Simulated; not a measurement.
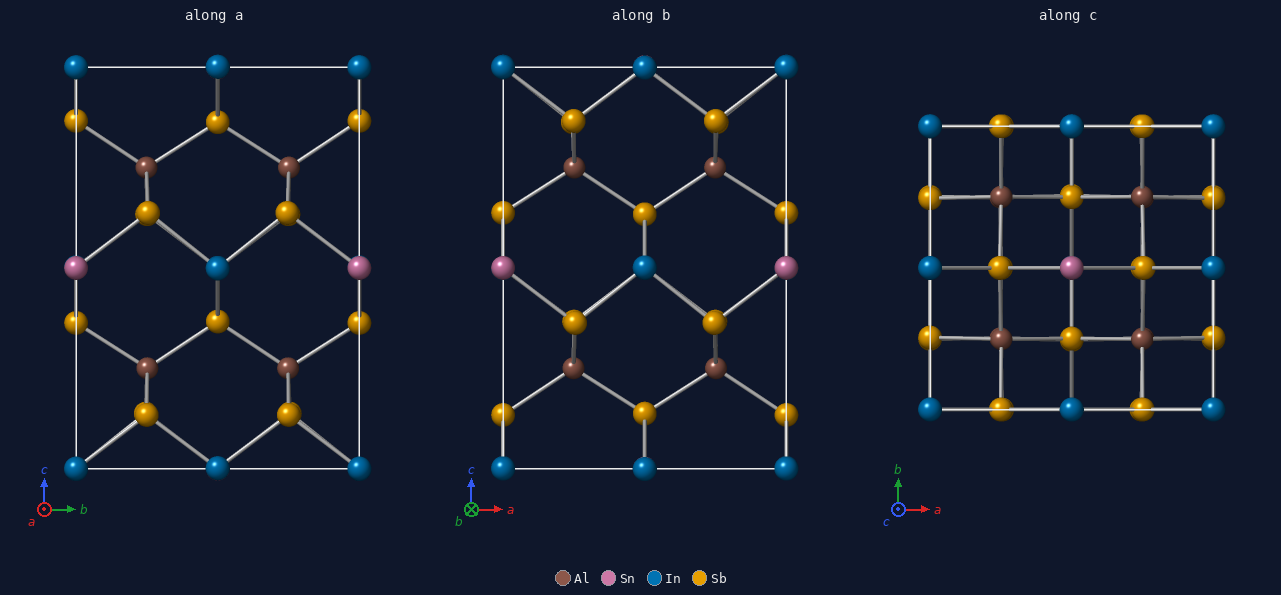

Ball-and-stick representation of a periodic structure, projected along the a axis, along the b axis and along the c axis. The lines enclose the conventional unit cell; boundary atoms appear with their images.

The box has a = 9.077 Å, b = 9.077 Å, c = 12.861 Å, α = 90.00°, β = 90.00°, γ = 90.00°.

A stick is drawn for Al–Sb up to 3.38 Å, In–Sb up to 3.59 Å, Sb–Sn up to 3.61 Å (cut-off distances).

The composition is Al$_{4}$In$_{3}$SnSb$_{8}$.

Q: Which Bravais lattice does it have?

A: Body-centred tetragonal.

Q: What is Al bonded to?

A: Four Sb in a tetrahedral arrangement at about 2.7 Å.

Q: Describe the bonded network.

A: The bonds build a three-dimensional framework.

The cell started as a structure listed in the Materials Project, repeated into a supercell with a point defect put in. The atoms were relaxed in a fixed cell with the program, DFT PBE, scalar-relativistic, plane waves, PAW.

The PBE relaxation behind this (16 atoms in its input) took 4.4 min of wall time on 4 threads of Arm Neoverse V2, with a peak memory of 2.6 GiB. The host was shared, so the time is rough. The program was a development build.
